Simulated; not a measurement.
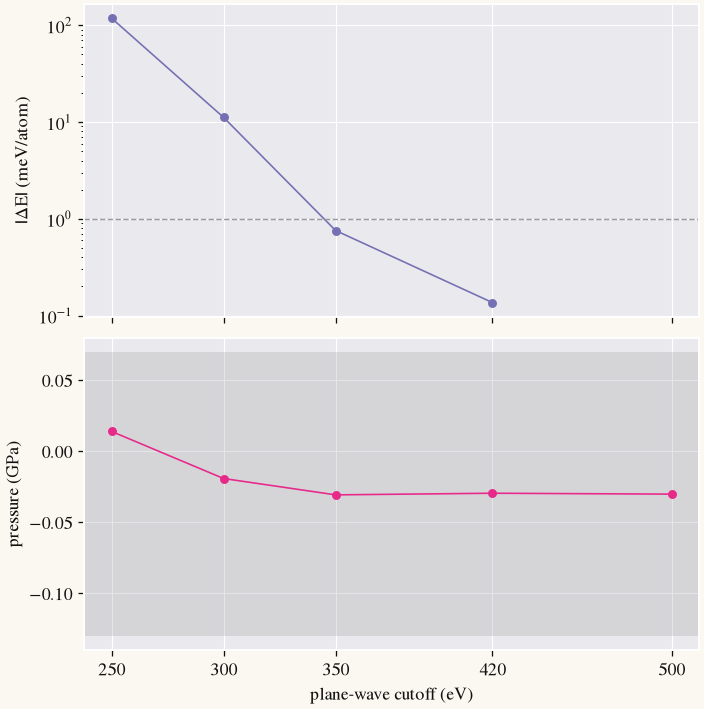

One cell, run at 5 values of the plane-wave cutoff (density cutoff scaled with it).
LiMg (Pm-3m, 2 atoms in the cell); DFT PBEsol, scalar-relativistic, plane waves, PAW; 12×12×12 k-mesh, Gaussian smearing of 0.1 eV.
ΔE is the free energy less its value at the largest setting, 500 eV.
Dashed lines or grey bands mark the tolerance: 1 meV/atom and 0.1 GPa.
The pressure holds the program's Pulay correction for the finite basis; without it, low cutoffs would be much further off.

What is enough for the free energy to 1 meV/atom?

The free energy is within 1 meV/atom of the largest setting's value from 350 eV on. It is off by 120 meV/atom at 250 eV and 11 meV/atom at 300 eV (always above it). The smaller bases give higher energies, which fall towards the limit as the basis grows.

How does the pressure behave (tolerance 0.1 GPa)?

The pressure is within 0.1 GPa of the largest setting's value at every setting shown, 250 eV included. The largest deviation is 0.04 GPa.

Run times: 5 timed runs behind this (PBEsol single point; inputs of 2 atoms) needed 0.68 to 1.4 s of wall time each (median 0.94 s), on 2 threads (processor not recorded). The program was a development build.
